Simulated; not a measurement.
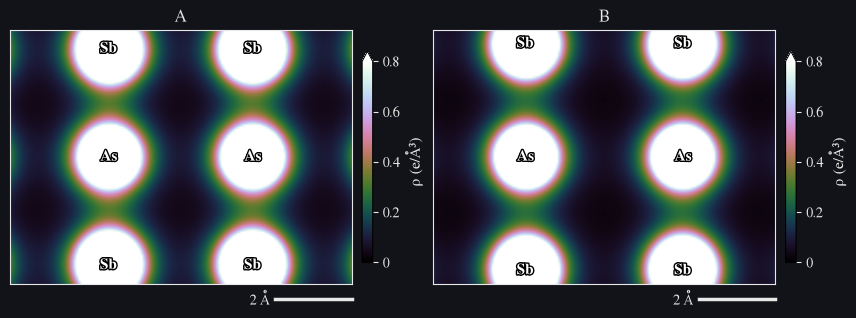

SbAs. The valence pseudo-density of two cells that differ in size and shape, on the (101̄) plane of each (indices in the axes of the calculation cell), at one length scale and on one colour scale; one has 22.3 and the other 26.1 Å³ an atom.

Level of theory: DFT PBEsol, scalar-relativistic, plane waves, PAW.

Core electrons are frozen (PAW), and the valence fields are smoothed inside the atomic spheres.

The larger cell:

```yaml
crystal:
  lattice:
    - [2.21098, 1.27651, 3.42704]
    - [-2.06142, 1.19016, 3.36598]
    - [0.00000, -2.38032, 3.36598]
  atoms:
    - { symbol: Sb, position: [0.50000, 0.50000, 0.50000] }
    - { symbol: As, position: [0.00000, 0.00000, 0.00000] }
```

The smaller cell: a = 4.230 Å, b = 3.769 Å, c = 3.769 Å, α = 60.00°, β = 63.54°, γ = 63.54°.

### Which panel shows the smaller cell, and what does the compression change?

Panel A is the smaller cell, by 15 % in volume. From the larger cell to the smaller, Sb–As goes from 2.97 to 2.83 Å, and the density at its midpoint from 0.26 to 0.32 e/Å³; the pressure goes from −6 to 5.0 GPa.

Of two timed runs behind this (PBEsol single point; inputs of 2 atoms), the shorter took 21 s of wall time and the longer 24 s, on one thread of Intel Xeon 6975P-C (Granite Rapids). The hosts were shared, so the times are rough. The program was a development build.
